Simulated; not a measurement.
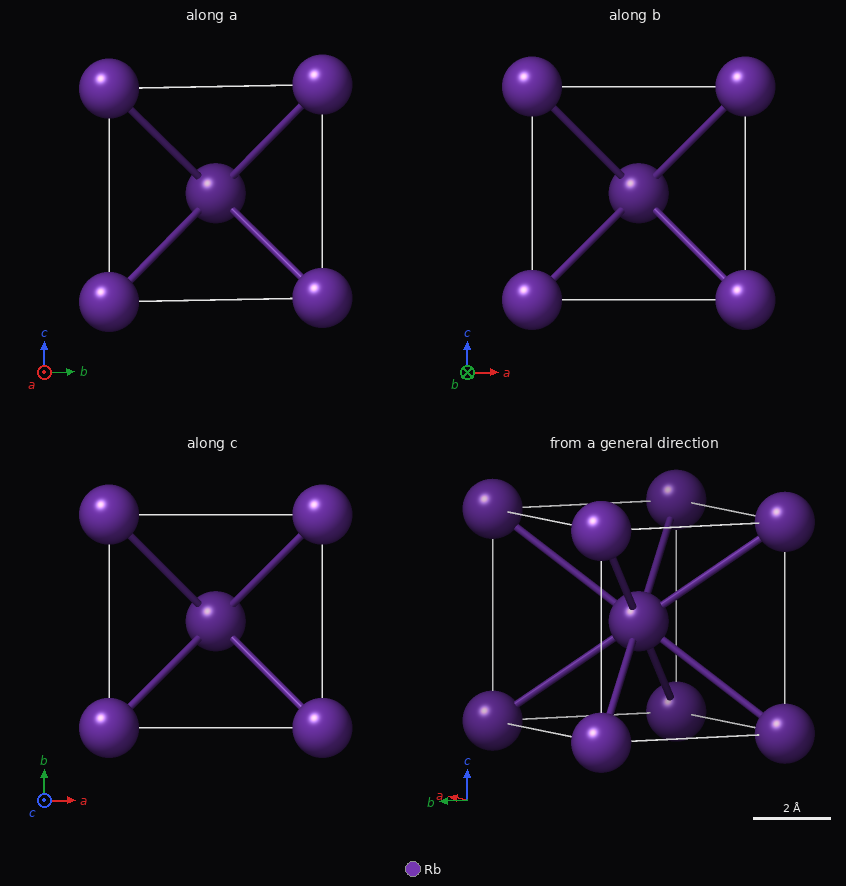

Ball-and-stick drawing of the structure, looking along the a axis, along the b axis, along the c axis and from a general direction. One drawn cell (a repeat of the simulation cell) is outlined, and atoms on its boundary appear in each equivalent place.

Cell parameters: a = 5.61 Å, b = 5.61 Å, c = 5.61 Å, α = 88.93°, β = 90.00°, γ = 90.00°.

> How many atoms belong to the cell?

2 (rubidium), counting shared atoms by their share.

> What lies around Rb?

Eight Rb in a cubic arrangement at about 4.8 to 4.9 Å.

> Is the bonded network molecular, chain-like, layered or three-dimensional?

The bonds build a three-dimensional framework.

> Which ideal structure underlies this cell?

Strictly the space group is Fmmm (No. 69, within 0.01 Å). It is a distorted form of a body-centred cubic structure, space group Im-3m (No. 229) within 0.25 Å: body-centred cubic (W type).

It goes back to a measured structure from the Crystallography Open Database. The cell was then strained or its atoms displaced on purpose. It went into a calculation with the program.

Time and hardware: the PBE single point behind this took 16 s of wall time on one thread of Arm Neoverse V1, with a peak memory of 0.48 GiB. Launch command: `dft run input.yaml --threads 1 --pin off --max-ram 2560MiB --backend cpu --events-out ev --progress --plain --runs-dir out`. The host was shared, so the time is rough. The program was a development build.
